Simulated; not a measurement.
Consider LiNbF₆.

Space group R-3; not relaxed (largest force 0.8 eV/Å); the calculation finds a residual pressure of about −3 GPa at this fixed cell. The cell comes from a database of computed structures, not from a measurement.

Input file:

```
crystal:
  lattice:
    - [-2.5573173667, 4.4294036102, 0.0]
    - [-5.1146347334, 0.0, 0.0]
    - [-2.5573173667, 1.4764678701, 4.5570032415]
  atoms:
    - { symbol: Li, position: [0.5, 0.5, 0.5] }
    - { symbol: Nb, position: [0.0, 0.0, 0.0] }
    - { symbol: F, position: [0.63645341, 0.87185825, 0.2449374] }
    - { symbol: F, position: [0.24675094, 0.63645341, 0.2449374] }
    - { symbol: F, position: [0.87185825, 0.24675094, 0.2449374] }
    - { symbol: F, position: [0.36354659, 0.12814175, 0.7550626] }
    - { symbol: F, position: [0.75324906, 0.36354659, 0.7550626] }
    - { symbol: F, position: [0.12814175, 0.75324906, 0.7550626] }
basis:
  ecutwfc: 420
  fft_grid_basis: typed
kpoints:
  mp_grid: { grid: [6, 6, 6] }
hamiltonian:
  xc: pbesol
  pseudopotentials: { kind: paw }
scf:
  occupations: { method: gaussian, width: 0.05 }
output:
  forces: true
  stress: true
  eigenvalues: true
  bader: true
  write_density: true
  volumetric_format: npy
  elf: true
```

Command:

```sh
dft run input.yaml --threads 2 --pin off --max-ram 4096MiB --backend cpu --events-out ev --progress --plain --runs-dir out
```

The picture shows the conventional cell (a = 5.11 Å, b = 5.11 Å, c = 13.67 Å, α = 90.00°, β = 90.00°, γ = 120.00°).

The calculation used an electronic-structure code, DFT PBEsol, scalar-relativistic, plane waves, PAW.

What will a map of ρ − Σ ρ(atoms) show?

F–Nb (1.93 Å): Δρ is +0.011 e/Å³ at the midpoint (inside or at the edge of a masked core, so read it with care).
- F–Li (1.99 Å): Δρ is +0.03 e/Å³ at the midpoint (close to a masked core, so read it with care).
- Over the whole cell, outside the masked cores, the largest gain lies at the edge of the masked core of F, and the largest loss lies at the edge of the masked core of Nb.
- In all about 0.21 e an atom is rearranged against the free atoms.
- Bader charges: Li +0.92, Nb +3.02 and F −0.66 e.

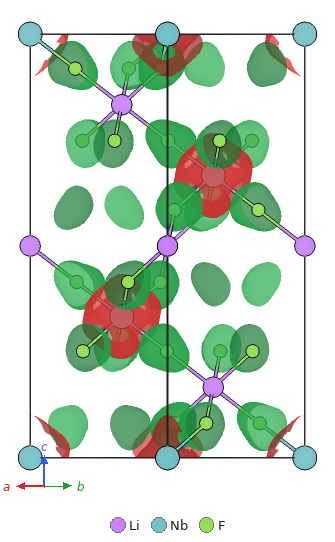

Computed deformation density: green surfaces at +0.06 and red ones at −0.06 e/Å³, in the conventional cell seen along [110] (the regions close to the nuclei are left out).

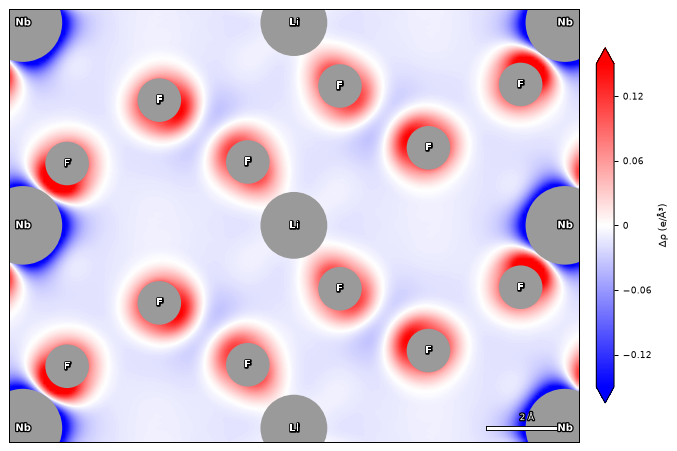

Computed deformation density: a map on the (11̄0) plane of the conventional cell, with grey discs over the atomic cores.

Cores are masked to 0.8 Å (Li), 1.0 Å (Nb) and 0.6 Å (F).

Core electrons are frozen (PAW), so the fields are smoothed inside the atomic spheres.

Run time: 52 s on 2 threads of Arm Neoverse N1, on a shared host, peak memory 0.44 GiB.
